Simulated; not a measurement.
System: CoSi, space group Pm-3m (No. 221).

The given structure:
```yaml
crystal:
  lattice:
    - [2.75206, 0.00000, 0.00000]
    - [0.00000, 2.75206, 0.00000]
    - [0.00000, 0.00000, 2.75206]
  atoms:
    - { symbol: Co, position: [0.00000, 0.00000, 0.00000] }
    - { symbol: Si, position: [0.50000, 0.50000, 0.50000] }
```

How it was computed, with an electronic-structure code: all atoms of one element of a crystal moved along a line, all else fixed, by plane-wave density functional theory with PAW datasets, free energies less that of the undisturbed cell, pressure positive in compression; scalar-relativistic. Level: PBEsol, collinear spin.

```tsv
setting	value
wave cutoff	420 eV
k mesh	22×22×22
occupations	Gaussian
smearing width	0.15 eV
k shift	(0, 0, 0) (mesh steps)
start	relaxed
moved element	Co
direction	(-0.5774, -0.5774, -0.5774) (Cartesian unit vector)
```

Describe the result: the energy change, force along the direction (sum over moved atoms) and pressure against displacement. The displacement takes the values −0.100, −0.050, 0.000, 0.075 Å.

The energy rises on both sides of the starting structure, which is therefore a minimum along this path. The energy change is 0.0280 eV/cell at displacement −0.100 Å and 0.0156 eV/cell at 0.075 Å; the lowest computed point is at displacement 0.000 Å (0.0000 eV/cell), and no other minimum shows. The force along the direction (sum over moved atoms) falls from 0.5731 eV/Å at displacement −0.100 Å to −0.4212 eV/Å at 0.075 Å, and changes sign near 0.000 Å. The pressure goes from 1.180 GPa at displacement −0.100 Å to 0.728 GPa at 0.075 Å, not monotonically, with a low of 0.151 GPa at 0.000 Å.

| displacement (Å) | energy change (eV/cell) | force along the direction (sum over moved atoms) (eV/Å) | pressure (GPa) |
| --- | --- | --- | --- |
| −0.100 | 0.0280 | 0.5731 | 1.180 |
| −0.050 | 0.0069 | 0.2768 | 0.406 |
| 0.000 | 0.0000 | 0.0000 | 0.151 |
| 0.075 | 0.0156 | −0.4212 | 0.728 |

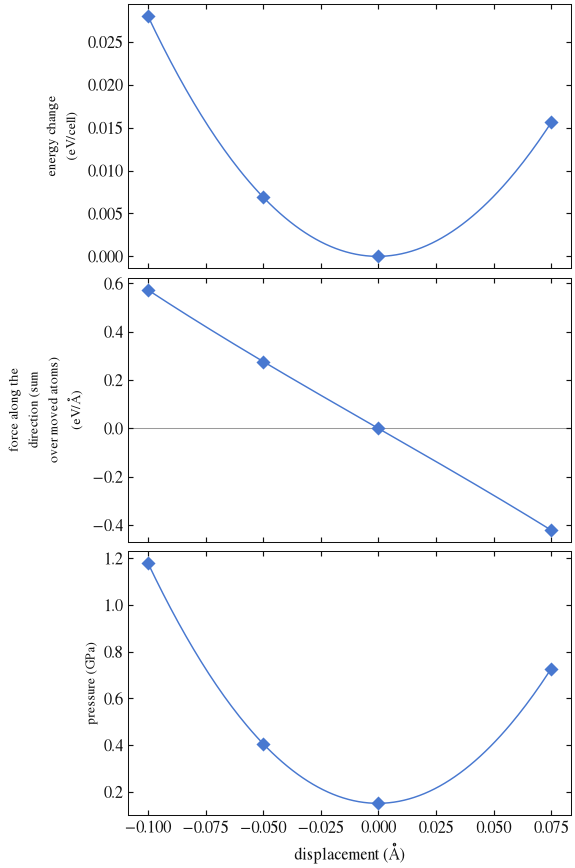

Limits of the calculation: state may not be the lowest.

Timing: 4 of the runs behind this (PBEsol single point; inputs of 2 atoms) needed 23 s to 1.7 min of wall time each, on one thread of Arm Neoverse V2. Launch command: `dft run input.yaml --threads 1 --pin off --max-ram 2560MiB --backend cpu --events-out ev --progress --plain --runs-dir out`. The hosts were shared, and the program was a development build.
